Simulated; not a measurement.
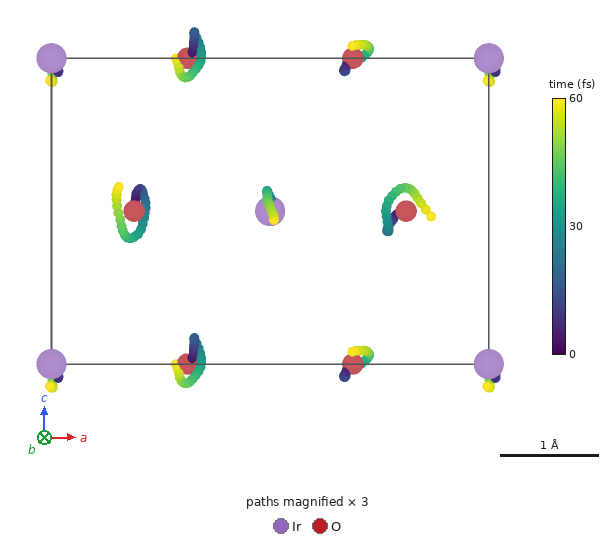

A Born-Oppenheimer molecular dynamics run of a 6-atom cell of IrO2 (set up in P4_2/mnm), 60 fs long. Dots mark each atom's position at evenly spaced times, coloured by time; spheres stand at the starting positions. The excursions are magnified 3 times. Seen along the b axis in the simulation cell.

Theory: DFT, PAW plane waves, PBE. Run with plane-wave cutoff 420 eV; k-point mesh 3 × 3 × 5; cold smearing 0.15 eV; Langevin thermostat (NVT); set temperature 900 K; time step 1 fs.

How do the atoms move?

Root-mean-square distances from the starting positions over the second half, with the common drift of all atoms taken out: O 0.09 Å, Ir 0.07 Å. The run lasts only 60 fs, too short to tell vibration from diffusion. The mean temperature in the second half is 771 K (standard deviation 252 K). The potential energy is still drifting at the end, so the run hasn't reached equilibrium. The potential energy in the second half lies on average 80.2 meV per atom above the first frame.

Limits of the set-up: the k-point mesh is coarse for a cell with partly filled bands.

The run took 88 s on 2 threads of Arm Neoverse V2, with other jobs on the host, peak memory 0.38 GiB.
